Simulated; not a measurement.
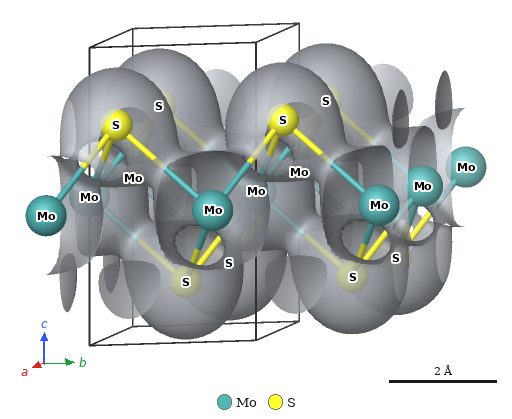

Figure 1: MoS2. Isosurface of the valence electron density at 0.4 e/Å³ (grey), seen slightly off an axis. Sticks mark near contacts.

Space group P-3m1; a cell that goes back to a database of computed crystals (as listed there, or changed since), not necessarily the ambient phase.

Method: Kohn-Sham DFT of a periodic cell, BLYP with D3(BJ), built-in PAW.

In a PAW calculation such maps are meaningful between the atoms, not at the nuclei.

What does this surface tell about the bonding?

Answer. At this value the density is joined into sheets; it holds about 75 % of the electrons treated as valence (semicore included). It bridges the shortest Mo–S (2.43 Å) contacts, where the density stays above the isovalue. On the grid the lowest density along these lines, outside the cores, is 0.55 e/Å³ (Mo–S, 2.43 Å).

Cost: the BLYP+D3(BJ) cell relaxation behind this (3 atoms in its input) needed 29 s (wall time) on 2 threads of Intel Xeon at 2.5 GHz (Skylake/Cascade Lake), with a peak memory of 0.39 GiB. The host was shared with other jobs. The program was a development build.
